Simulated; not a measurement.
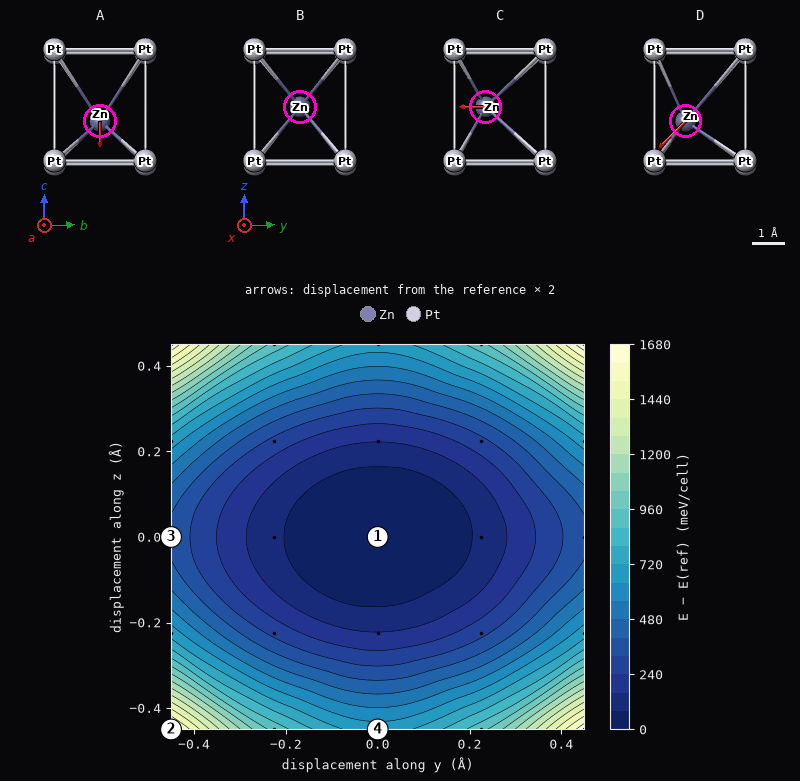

Energy scan for crystalline ZnPt (P4/mmm), in which the Zn atom (one in each cell of 2 atoms) is moved over the plane of the Cartesian directions y and z, all else fixed. The map is interpolated between the computed points (dots). The frames are shuffled; each belongs to one numbered point. Style: ball-and-stick. Shown: the cell of the calculation, nearly along the normal of the scanned plane. The ringed atoms are those of the scanned coordinates. Red arrows: displacements from the reference.

Computed with DFT PBEsol, scalar-relativistic, plane waves, PAW. Settings: plane-wave cutoff 420 eV; k-point mesh 16 × 16 × 14; occupations gaussian; smearing width 0.15 eV; no spin polarisation. Energies (free energies at the smearing named) are counted from the cell as listed in its source, which wasn't relaxed.

**Which frame belongs to which numbered point?**

Point 1 is frame B, at (0.000, 0.000) and 0 meV/cell; 2 is frame D, at (−0.450, −0.450) and 1663 meV/cell; 3 is frame C, at (−0.450, 0.000) and 381 meV/cell; 4 is frame A, at (0.000, −0.450) and 683 meV/cell. In pairs of (displacement along y (Å); displacement along z (Å)): the lowest computed point lies at (0.000, 0.000) (0 meV/cell), the highest at (−0.450, −0.450), (0.450, 0.450), (0.450, −0.450), (−0.450, 0.450) (1663 meV/cell).  Over the ranges scanned the energy rises more along the second axis, the displacement along z.

Timing: 9 of the runs behind this (PBEsol single point; inputs of 2 atoms) needed 10 to 48 s of wall time each (median 26 s), on one thread of Arm Neoverse V1 or Arm Neoverse V2. Launch command: `dft run input.yaml --threads 1 --pin off --max-ram 2560MiB --backend cpu --events-out ev --progress --plain --runs-dir out`. The hosts were shared, so the times are rough. The program was a development build.
